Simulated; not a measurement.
System: GaP.

```
CELL_PARAMETERS angstrom
-3.88456 0.00000 0.00000
0.00000 6.72826 0.00000
1.94228 -1.12138 -6.43505
ATOMIC_POSITIONS crystal
Ga 0.34662 0.78221 0.69325
Ga 0.84662 0.28221 0.69325
Ga 0.15338 0.71779 0.30675
Ga 0.65338 0.21779 0.30675
P 0.91374 0.97125 0.82748
P 0.41374 0.47125 0.82748
P 0.58626 0.52875 0.17252
P 0.08626 0.02875 0.17252
```

Space group R-3m; a cell that goes back to a database of computed crystals (as listed there, or changed since), not necessarily the ambient phase.

All numbers below come from DFT PBE, scalar-relativistic, plane waves, PAW.

Question: What will maps of the valence pseudo-density and electron localisation function show?

Answer: P–P (2.22 Å): ρ at the midpoint is about 0.75 e/Å³; the ELF peaks at about 0.90 between the atoms: a shared electron pair.
Ga–P (2.40 Å): the density is about 0.51 e/Å³ at the midpoint; the ELF peaks at about 0.90 in the valence shell of P, 0.8 Å from its nucleus, and is about 0.75 at the midpoint.
Ga–Ga (2.49 Å): the density is about 0.42 e/Å³ at the midpoint; the ELF peaks at about 0.70 between the atoms.

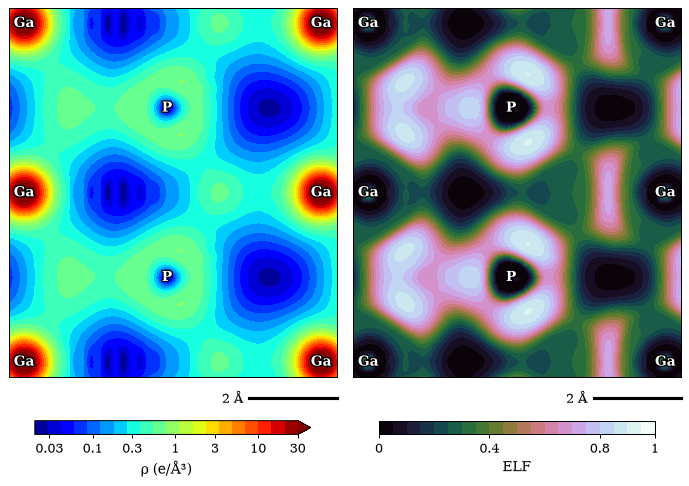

Computed valence pseudo-density and electron localisation function on the (110) plane of the calculation cell, in this order. Atoms just off the plane (Ga, 0.8 Å away and P, 0.8 Å away) can leave unmarked features too.

Cost: the PBE single point behind this (8 atoms in its input) took 29 s on one thread of AMD EPYC 7R13 (Zen 3), with a peak memory of 0.7 GiB. The command was `dft run input.yaml --threads 1 --pin off --max-ram 2560MiB --backend cpu --events-out ev --progress --plain --runs-dir out`. The host was shared, so the time is rough. The program was a development build.
